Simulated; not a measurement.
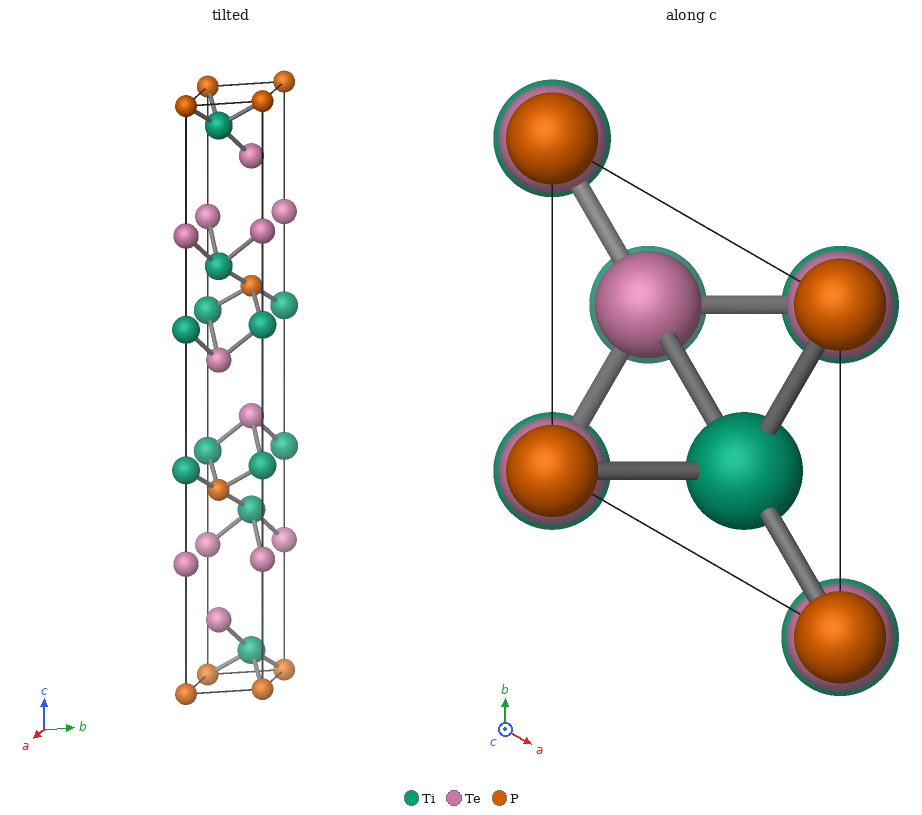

View slightly off an axis and along the c axis, drawn as a ball-and-stick model. The parallelepiped is the conventional unit cell.

Ti2Te2P, space group R-3m (No. 166), a = 3.595 Å, b = 3.595 Å, c = 27.763 Å, α = 90.00°, β = 90.00°, γ = 120.00°. The model was built from a structure listed in the Materials Project. Earlier steps of the study may have refined or changed the cell and positions. An electronic-structure calculation with the program was run on it.

This one geometry was computed with an electronic-structure code (DFT, plane waves, PAW) at four levels of theory: LDA, PBE+D3(BJ), r2SCAN and PBE+D3(BJ) with spin-orbit coupling.

**Which level gives the highest pressure at this volume, and what does that say about its equilibrium volume?**

Highest: r2SCAN (4.3 GPa), which points to the largest equilibrium volume. Lowest, with the smallest volume: LDA (-2.3 GPa). Levels within 0.5 GPa of each other can't be told apart.

**How does the band gap change with the level of theory?**

All levels give a metal.

**Collect the results in a table.**

| level | cutoff (eV) | k-mesh of the run's cell | gap (eV) | pressure (GPa) |
| --- | --- | --- | --- | --- |
| LDA | 420 | 12×12×12 | metal | -2.3 |
| PBE+D3(BJ) | 420 | 12×12×12 | metal | 0.0 |
| r2SCAN | 500 | 12×12×12 | metal | 4.3 |
| PBE+D3(BJ) with spin-orbit coupling | 420 | 12×12×12 | metal | 0.1 |

Gaps are taken on the k-mesh, the band path or extra points of each run.

Wall time of the runs with 5 atoms in the input: PBE+D3(BJ) single point, 87 s; LDA single point, 92 s; r2SCAN single point, 2.5 min; PBE+D3(BJ) single point with spin-orbit coupling, 4.1 min. They ran on 2 threads of Arm Neoverse V2. Launch command: `dft run input.yaml --threads 2 --pin off --max-ram 5120MiB --backend cpu --events-out ev --progress --plain --runs-dir out`. Each time covers all that its run computed. The hosts were shared, and the program was a development build.
